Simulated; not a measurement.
Single-point calculation, with input and output: Sr₈Ti₈O₂₃ (charge +2)

- system: Sr₈Ti₈O₂₃ (defect cell, 39 atoms in the cell, total charge +2)
- method: DFT, PBEsol, plane waves, PAW, Ueff = 6 eV on Ti d, no spin polarisation

The structure derives from a Materials Project entry.

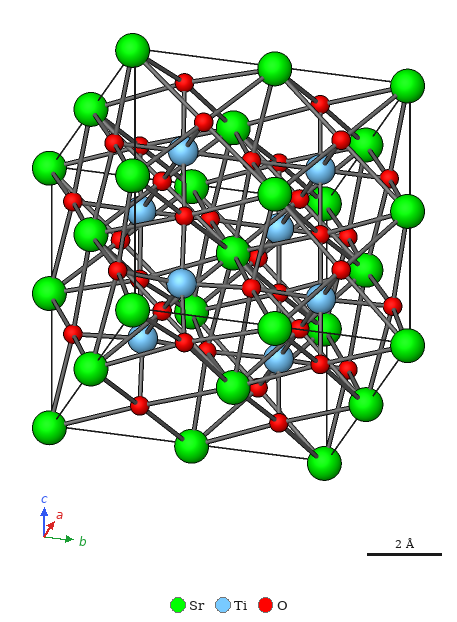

Fig. 1: The input geometry (ball-and-stick view of the cell of the calculation, seen at an oblique angle).

## Input file
```yaml
crystal:
  lattice:
    - [0.0, -7.7822504618, 0.0]
    - [0.0, 0.0, -7.7822504618]
    - [7.7822504618, 0.0, 0.0]
  atoms:
    - { symbol: Sr, position: [0.0, -0.0085980162, 0.5085980162] }
    - { symbol: Sr, position: [0.0, 0.5085980162, 0.5085980162] }
    - { symbol: Sr, position: [0.5, -0.0087770485, 0.5087770485] }
    - { symbol: Sr, position: [0.5, 0.5087770485, 0.5087770485] }
    - { symbol: Sr, position: [0.0, -0.0085980162, -0.0085980162] }
    - { symbol: Sr, position: [0.0, 0.5085980162, -0.0085980162] }
    - { symbol: Sr, position: [0.5, -0.0087770485, -0.0087770485] }
    - { symbol: Sr, position: [0.5, 0.5087770485, -0.0087770485] }
    - { symbol: Ti, position: [0.2664049851, 0.25, 0.25] }
    - { symbol: Ti, position: [0.2461167155, 0.75, 0.25] }
    - { symbol: Ti, position: [0.7335950149, 0.25, 0.25] }
    - { symbol: Ti, position: [0.7538832845, 0.75, 0.25] }
    - { symbol: Ti, position: [0.2461167155, 0.25, 0.75] }
    - { symbol: Ti, position: [0.2504188371, 0.75, 0.75] }
    - { symbol: Ti, position: [0.7538832845, 0.25, 0.75] }
    - { symbol: Ti, position: [0.7495811629, 0.75, 0.75] }
    - { symbol: O, position: [0.231237846, 0.25, 0.4932132012] }
    - { symbol: O, position: [0.0, 0.75, 0.25] }
    - { symbol: O, position: [0.5, 0.25, 0.25] }
    - { symbol: O, position: [0.5, 0.75, 0.25] }
    - { symbol: O, position: [0.0, 0.25, 0.75] }
    - { symbol: O, position: [0.0, 0.75, 0.75] }
    - { symbol: O, position: [0.5, 0.25, 0.75] }
    - { symbol: O, position: [0.5, 0.75, 0.75] }
    - { symbol: O, position: [0.231237846, 0.4932132012, 0.25] }
    - { symbol: O, position: [0.231237846, 1.0067867988, 0.25] }
    - { symbol: O, position: [0.768762154, 0.4932132012, 0.25] }
    - { symbol: O, position: [0.768762154, 1.0067867988, 0.25] }
    - { symbol: O, position: [0.2518231705, 0.4995364721, 0.75] }
    - { symbol: O, position: [0.2518231705, 1.0004635279, 0.75] }
    - { symbol: O, position: [0.7481768295, 0.4995364721, 0.75] }
    - { symbol: O, position: [0.7481768295, 1.0004635279, 0.75] }
    - { symbol: O, position: [0.231237846, 0.25, 0.0067867988] }
    - { symbol: O, position: [0.2518231705, 0.75, 0.0004635279] }
    - { symbol: O, position: [0.768762154, 0.25, 0.0067867988] }
    - { symbol: O, position: [0.7481768295, 0.75, 0.0004635279] }
    - { symbol: O, position: [0.2518231705, 0.75, 0.4995364721] }
    - { symbol: O, position: [0.768762154, 0.25, 0.4932132012] }
    - { symbol: O, position: [0.7481768295, 0.75, 0.4995364721] }
total_charge: 2
basis:
  ecutwfc: 420
  xc_grid: 3
kpoints:
  mp_grid: { grid: [1, 1, 1], shift: [0.5, 0.5, 0.5] }
hamiltonian:
  xc: pbesol
  hubbard: { sites: [{ species: Ti, l: d, u_eff: 6.0 }], double_counting: amf }
scf:
  occupations: { method: gaussian, width: 0.02 }
output:
  forces: true
  eigenvalues: true
```

Launch command:
```bash
dft run input.yaml --threads 8 --pin off --max-ram 20480MiB --backend cpu --events-out ev --progress --plain --runs-dir out
```

## What the program printed
```
Sr: projections on atomic orbitals take those of the free atom [Ar 3d10] 4s2 4p6 5s2, of charge +0.00 (hamiltonian.pseudopotentials.projection_atoms); the dataset's partial waves leave at most 2.8e-6 of an orbital's norm unspanned inside its sphere
Ti: projections on atomic orbitals take those of the free atom [Ne] 3s2 3p6 3d2 4s2, of charge +0.00 (hamiltonian.pseudopotentials.projection_atoms); the dataset's partial waves leave at most 4.1e-7 of an orbital's norm unspanned inside its sphere
O: projections on atomic orbitals take those of the free atom [He] 2s2 2p4, of charge +0.00 (hamiltonian.pseudopotentials.projection_atoms); the dataset's partial waves leave at most 1.9e-8 of an orbital's norm unspanned inside its sphere
Engine: dft, x86_64-unknown-linux-gnu
Pseudopotentials: kind: paw
Pseudopotential: Sr, paw, valence charge 10, recommended cutoff 420 eV (normal), Sr.paw
Pseudopotential: Ti, paw, valence charge 12, recommended cutoff 420 eV (normal), Ti.paw
Pseudopotential: O, paw, valence charge 6, recommended cutoff 420 eV (normal), O.paw
Functional definition: PBEsol
  exchange = pbesol_x
  correlation = pbesol_c
Crystal: 39 atoms, lattice volume = 471.320 Å³
Basis set: ecut = 420 eV, 9171 PW (Γ), exchange–correlation on 162×162×162 points (27 copies of the dense FFT grid, shifted against one another)
Bands: 195, of which v1, the nominal top of the filled ones, is band 156 counted from 1 (155 counted from 0)
Symmetry: 16 space group operations
Space group: P4/mmm (ITA 123), of the structure as read, at distance tolerance 7.8e-5 Å
k-points: 1
Non-local potential: Sr, projectors of the file, l = 0: 3, l = 1: 2, l = 2: 2
Non-local potential: Ti, projectors of the file, l = 0: 3, l = 1: 2, l = 2: 3, l = 3: 1
Non-local potential: O, projectors of the file, l = 0: 2, l = 1: 2, l = 2: 1
PAW form: soft (Blöchl's): semilocal exchange-correlation on the pseudo side does not see the compensation charge
PAW frozen core: Sr, regenerated for the run's functional, and the local potential with it (the file was generated under x = pbe(κ = 0.804, μ = 0.2195149727645171), c = pbe(β = 0.06672455060314922))
PAW frozen core: Ti, regenerated for the run's functional, and the local potential with it (the file was generated under x = pbe(κ = 0.804, μ = 0.2195149727645171), c = pbe(β = 0.06672455060314922))
PAW frozen core: O, regenerated for the run's functional, and the local potential with it (the file was generated under x = pbe(κ = 0.804, μ = 0.2195149727645171), c = pbe(β = 0.06672455060314922))
PAW one-centre angular grid: Sr, 110 points (default); XC on 64 Gauss nodes
PAW one-centre angular grid: Ti, 590 points (default); XC on 64 Gauss nodes
PAW one-centre angular grid: O, 110 points (default); XC on 64 Gauss nodes
Initial density: superposition of atomic densities (chi_scale 0.1, normalization cell, long waves of neutral atoms scaled as one to the charged cell's electrons under a Hubbard term (reshape's long-wave potential 0.03 eV rms, cloud 2.61 Å wide))
Initial wavefunctions: pseudopotential atomic-orbital guess
Functional: x = pbesol(κ = 0.804, μ = 0.12345679012345678), c = pbesol(β = 0.046)
SCF iter   1: F=—  HF=-60723.350940 eV  |F-HF|=—  |Δ(HF+E_count)|=         —  Δρ=5.15e-2  dr2=1.17e1  ethr=3.10e-3  ⟨swp⟩=9.0  Hψ=933  notcnv=0
preconditioner: auto → Resta (q_TF=auto, 2.547 Å⁻¹)  ε∞=5.2  [insulator: Δε(μ)=3.378 eV  Ē_g=12.655 eV  σ=0.020 eV  W_gap=1.00  n_scr=122 (ndim 8)  ℏωp=26.1 eV  f_vac=0.000  D(μ)=0.00/eV (n_scr^D=0)  ε∞_Penn≈5.2]
SCF iter   2: F=—  HF=-60722.086842 eV  |F-HF|=—  |Δ(HF+E_count)|=    1.26e0  Δρ=2.82e-2  dr2=4.11e0  ethr=3.10e-3  ⟨swp⟩=2.0  Hψ=304  notcnv=0  defer=35
SCF iter   3: F=—  HF=-60721.922299 eV  |F-HF|=—  |Δ(HF+E_count)|=   1.65e-1  Δρ=1.85e-2  dr2=1.45e0  ethr=1.32e-3  ⟨swp⟩=3.0  Hψ=309  notcnv=0  defer=35
SCF iter   4: F=—  HF=-60721.706676 eV  |F-HF|=—  |Δ(HF+E_count)|=   2.16e-1  Δρ=5.98e-3  dr2=1.69e-1  ethr=4.65e-4  ⟨swp⟩=3.0  Hψ=381  notcnv=0  defer=35
SCF iter   5: F=—  HF=-60721.705877 eV  |F-HF|=—  |Δ(HF+E_count)|=   7.99e-4  Δρ=2.06e-3  dr2=2.29e-2  ethr=5.42e-5  ⟨swp⟩=3.0  Hψ=236  notcnv=0  defer=35
SCF iter   6: F=—  HF=-60721.705758 eV  |F-HF|=—  |Δ(HF+E_count)|=   1.19e-4  Δρ=8.14e-4  dr2=4.09e-3  ethr=7.33e-6  ⟨swp⟩=2.0  Hψ=261  notcnv=0  defer=35
SCF iter   7: F=—  HF=-60721.706247 eV  |F-HF|=—  |Δ(HF+E_count)|=   4.90e-4  Δρ=5.02e-4  dr2=1.30e-3  ethr=1.31e-6  ⟨swp⟩=2.0  Hψ=280  notcnv=0  defer=35
SCF iter   8: F=—  HF=-60721.706258 eV  |F-HF|=—  |Δ(HF+E_count)|=   1.11e-5  Δρ=1.68e-4  dr2=1.41e-4  ethr=4.17e-7  ⟨swp⟩=2.0  Hψ=272  notcnv=0  defer=35
SCF iter   9: F=—  HF=-60721.706269 eV  |F-HF|=—  |Δ(HF+E_count)|=   1.07e-5  Δρ=7.38e-5  dr2=2.62e-5  ethr=4.50e-8  ⟨swp⟩=2.0  Hψ=276  notcnv=0  defer=35
SCF iter  10: F=—  HF=-60721.707277 eV  |F-HF|=—  |Δ(HF+E_count)|=   1.01e-3  Δρ=4.25e-5  dr2=7.63e-6  ethr=8.39e-9  ⟨swp⟩=2.0  Hψ=311  notcnv=0  defer=35
SCF iter  11: F=—  HF=-60721.707278 eV  |F-HF|=—  |Δ(HF+E_count)|=   1.46e-6  Δρ=1.82e-5  dr2=1.97e-6  ethr=2.45e-9  ⟨swp⟩=2.0  Hψ=308  notcnv=0  defer=35
SCF iter  12: F=-60721.707278 eV  HF=-60721.707278 eV  |F-HF|=3.38e-8  |Δ(HF+E_count)|=   9.81e-8  Δρ=4.03e-6  dr2=9.73e-8  ethr=3.21e-11  ⟨swp⟩=12.0  Hψ=1218  notcnv=0
SCF 1 converged in 12 iterations: F = -60721.707278 eV  dr2 = 9.73e-8
  greatest PAW one-centre occupation: 0.999 electrons in one spin orbital (limit 2), on the Ti atom at site 13 (counted from 0), in its partial waves of l = 0
```

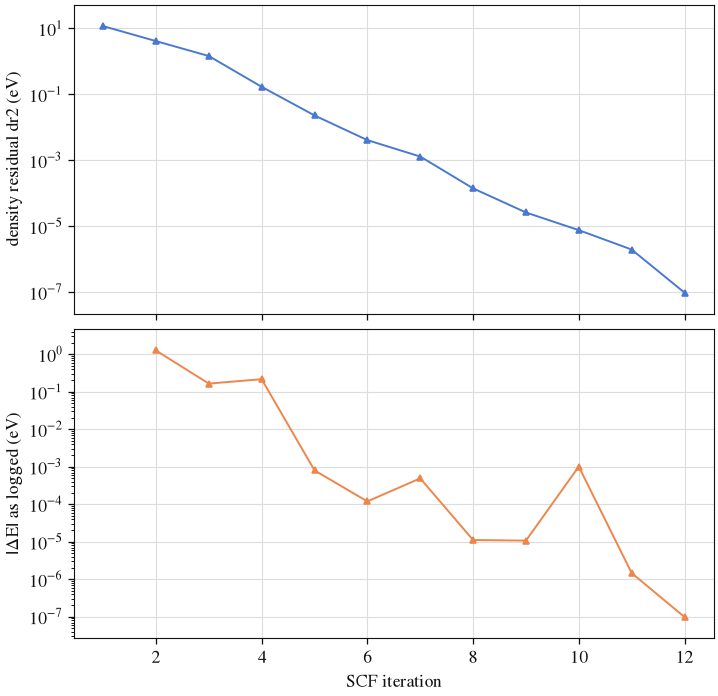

Fig. 2: Convergence of the self-consistent field: density residual dr2 and size of the energy change against the SCF iteration. The residual falls at every step.

```
SCF converged after 12 iterations
Free energy (F): -60721.707278 eV
Harris-Foulkes:  -60721.707278 eV  (|F-HF|=3.38e-8)
Internal energy: -60721.707278 eV  (E = F + TS)
E sigma→0 (E₀):  -60721.707278 eV
Fermi energy:    11.036735 eV
--- Per-component energies (eV) ---
  E_band       = -1692.304515
  E_kinetic    = 8159.615332
  E_local      = -19163.560563  (includes V_loc(G=0)·N_el)
  E_nonlocal   = 2761.306893
  E_hartree    = 6733.893951
  E_xc         = -3835.632407
  E_vxc        = -4432.744698  (∫ρ·V_xc dr)
  E_hubbard    = -1.308269  (on-site DFT+U / exact-exchange correction)
  E_vhub       = -2.616464  (the Hubbard potential's part of the band-sum identity)
  E_paw        = -32815.362201  (= ΣΔE_a)
  E_vpaw       = -2482.166665  (= ΣTr[D̂ρ^β])
  E_aug_tail   = 0.057628  (compensation charges beyond the density's cutoff)
  E_ewald      = -22563.719120
  E_core_change = 3.001476  (= ΣΔE_core)
  E_smearing   = -0.000000  (= −TS)
  E_closure    = -0.000000  (closes the sum)
  E_deformation_potential = 41.236719  (in the stress; not in F)
  Σ components = -60721.707278   (vs F -60721.707278, Δ=0.00e0)
DFT+U double counting: amf (around mean field; hamiltonian.hubbard.double_counting)
--- Forces (eV/Å), atoms counted from 1 ---
  atom   1  Sr     0.03163502    -0.00000000     0.03163502
  atom   2  Sr     0.03163502     0.00000000    -0.03163502
  atom   3  Sr     0.02197940     0.00000000     0.02197940
  atom   4  Sr     0.02197940    -0.00000000    -0.02197940
  atom   5  Sr    -0.03163502    -0.00000000     0.03163502
  atom   6  Sr    -0.03163502    -0.00000000    -0.03163502
  atom   7  Sr    -0.02197940    -0.00000000     0.02197940
  atom   8  Sr    -0.02197940     0.00000000    -0.02197940
  atom   9  Ti     0.00000000     1.26980284    -0.00000000
  atom  10  Ti     0.00000000     0.34666544     0.00000000
  atom  11  Ti     0.00000000    -1.26980284    -0.00000000
  atom  12  Ti     0.00000000    -0.34666544     0.00000000
  atom  13  Ti     0.00000000     0.34666544     0.00000000
  atom  14  Ti     0.00000000    -0.18278897    -0.00000000
  atom  15  Ti     0.00000000    -0.34666544     0.00000000
  atom  16  Ti     0.00000000     0.18278897    -0.00000000
  atom  17  O     -0.06752049    -0.50836243     0.00000000
  atom  18  O      0.00000000     0.00000000     0.00000000
  atom  19  O      0.00000000     0.00000000     0.00000000
  atom  20  O      0.00000000    -0.00000000     0.00000000
  atom  21  O     -0.00000000    -0.00000000     0.00000000
  atom  22  O      0.00000000     0.00000000     0.00000000
  atom  23  O     -0.00000000     0.00000000     0.00000000
  atom  24  O      0.00000000     0.00000000     0.00000000
  atom  25  O      0.00000000    -0.50836243     0.06752049
  atom  26  O      0.00000000    -0.50836243    -0.06752049
  atom  27  O      0.00000000     0.50836243     0.06752049
  atom  28  O      0.00000000     0.50836243    -0.06752049
  atom  29  O      0.00000000     0.09598030     0.00293663
  atom  30  O      0.00000000     0.09598030    -0.00293663
  atom  31  O      0.00000000    -0.09598030     0.00293663
  atom  32  O      0.00000000    -0.09598030    -0.00293663
  atom  33  O      0.06752049    -0.50836243    -0.00000000
  atom  34  O      0.00293663     0.09598030    -0.00000000
  atom  35  O      0.06752049     0.50836243    -0.00000000
  atom  36  O      0.00293663    -0.09598030     0.00000000
  atom  37  O     -0.00293663     0.09598030    -0.00000000
  atom  38  O     -0.06752049     0.50836243    -0.00000000
  atom  39  O     -0.00293663    -0.09598030     0.00000000
  max |Σ_I F_I| component: 2.36e-16 eV/Å
--- Band table (eV) ---
  k-point 0: bands = ["-46.3642", "-46.3622", "-46.1167", "-46.1167", "-46.1163", "-46.1163", "-45.9921", "-45.9920", "-23.0917", "-22.9984", "-22.7458", "-22.7458", "-22.7275", "-22.7275", "-22.6799", "-22.6414", "-22.6414", "-22.6408", "-22.5628", "-22.5628", "-22.5554", "-22.5453", "-22.5270", "-22.5263", "-22.5262", "-22.5254", "-22.5234", "-22.5234", "-22.5066", "-22.5022", "-22.4663", "-22.4521", "-22.4521", "-22.4293", "-22.4127", "-22.4127", "-22.3233", "-22.3147", "-22.3147", "-22.3144",
      "-7.8463", "-7.3363", "-7.2919", "-7.1867", "-7.1867", "-7.1103", "-7.1103", "-6.9983", "-6.9091", "-6.6158", "-6.5927", "-6.5503", "-6.5503", "-6.5252", "-6.5178", "-6.4861", "-6.4200", "-6.4183", "-6.4183", "-6.4038", "-6.4038", "-6.3897", "-6.3897", "-4.7226", "-4.7093", "-4.7093", "-4.6521", "-4.6310", "-4.6052", "-4.6011", "-4.6011", "-4.5127", "-4.4835", "-4.4683", "-4.4683", "-4.4135", "-4.3809", "-4.3809", "-4.3140", "-4.2404",
      "-4.1797", "-4.1064", "-4.1064", "-4.0805", "-4.0638", "-4.0638", "-4.0415", "5.1409", "5.6294", "5.6294", "5.7145", "5.7543", "5.8083", "5.9477", "5.9477", "6.0474", "6.1273", "6.1418", "6.1418", "6.2392", "6.3234", "6.3234", "6.3688", "6.3932", "6.4340", "6.4617", "6.4617", "6.4662", "6.5078", "6.5078", "6.5227", "6.5227", "6.5771", "6.7910", "6.8130", "6.8616", "6.9036", "6.9443", "6.9700", "6.9700",
      "6.9869", "6.9869", "7.0015", "7.0289", "7.1114", "7.1114", "7.1377", "7.1377", "7.1446", "7.1682", "7.1732", "7.2088", "7.7020", "7.7020", "8.5154", "8.5752", "8.6059", "8.6059", "8.8334", "8.8469", "8.8469", "8.8954", "8.9317", "8.9317", "8.9533", "9.0098", "9.0185", "9.0433", "9.0845", "9.0845", "9.0962", "9.0962", "9.1672", "9.2976", "9.3323", "9.3716", "12.7019", "12.8161", "12.8161", "13.1361",
      "13.5061", "13.5693", "13.5770", "13.5987", "13.5989", "13.6061", "13.6061", "13.6067", "13.6067", "13.6698", "13.7077", "13.7077", "13.7107", "13.7107", "13.7173", "13.7194", "13.7500", "13.7603", "13.8427", "13.8427", "14.1940", "14.2078", "15.8249", "15.8249", "16.0507", "16.0507", "16.1766", "16.1766", "16.2319", "16.2319", "16.2530", "16.2578", "16.2691", "16.2700", "16.3241"]
Occupation matrices written to [file]
```

## Key numbers

| quantity | value |
| --- | --- |
| outcome | converged |
| electrons treated | 312 |
| free energy | −60721.7073 eV |
| Fermi energy | 11.037 eV |
| gap on the k-point mesh | 3.33 eV |
| largest force (length of the vector) | 1.270 eV/Å |
| hardware | 8 threads of Intel Xeon @ 2.70GHz, 189 GiB of memory available, shared host |
| wall time | 5.2 s (CPU time 23 s) |
| peak memory | 0.99 GiB |

## Remarks

Settings noted for this run: hamiltonian.hubbard set to {"sites": [{"species": "Ti", "l": "d", "u_eff": 6.0}], "double_counting": "amf"}; kpoints.mp_grid.grid set to [1, 1, 1] (from [2, 2, 2]); basis.xc_grid set to 3 (from 2). These settings are looser than, or depart from, a standard set-up, so the numbers are not reference values for this system.
